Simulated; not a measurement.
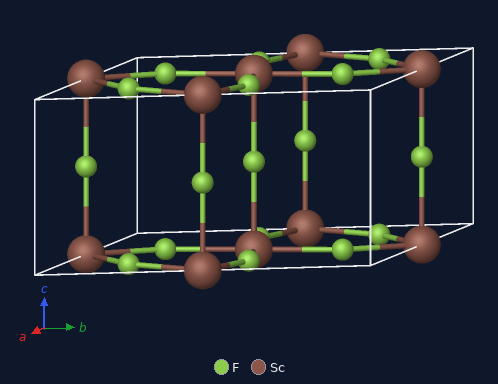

A ball-and-stick picture of a crystal structure, seen slightly off an axis. Lines trace the edges of the conventional unit cell. Cell: a = 7.81 Å, b = 7.81 Å, c = 4.02 Å, α = 90.00°, β = 90.00°, γ = 120.00°.

The initial geometry was a measured structure from the Crystallography Open Database, scaled to 103.1 % of the listed volume. Atoms and cell were optimised with DFT, PAW plane waves, PBEsol.

### What is this?

The solid is ScF3. Space group P6/mmm (No. 191), lattice primitive hexagonal. Atoms per cell: 12 (3 Sc, 9 F). The neighbours of F are two Sc at about 2.0 Å. Each Sc has six F in an octahedral arrangement at about 2.0 Å. The bonds build a three-dimensional framework.

Theory: DFT, PAW plane waves, PBEsol. Numerical settings: plane waves to 420 eV, k-points about 0.26 Å⁻¹ apart, Fermi-Dirac smearing of 0.11 eV, no spin polarisation.

### Classify it as metallic or gapped, with the value.

An insulator at this level, with a gap of 6.27 eV on the k-mesh.

### State the Bader charges by element.

Sc +2.21 e; F -0.74 e.

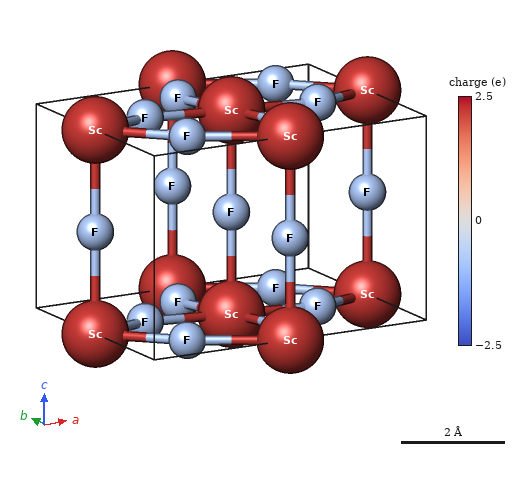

The atoms coloured by those charges. The run's cell of 12 atoms is drawn, so axes and origin can differ from the first picture.

### Does the calculation find this structure at rest?

Yes. All forces vanish to within 0.01 eV/Å. The pressure is 0.0 GPa, close to zero.

The run behind this (12 atoms in its input) needed 3.1 min of wall time on 2 threads of Arm Neoverse N1, with a peak memory of 0.67 GiB. Command: `dft run input.yaml --threads 2 --pin off --max-ram 2560MiB --backend cpu --events-out ev --progress --plain --runs-dir out`. The host was shared, and the program was a development build.
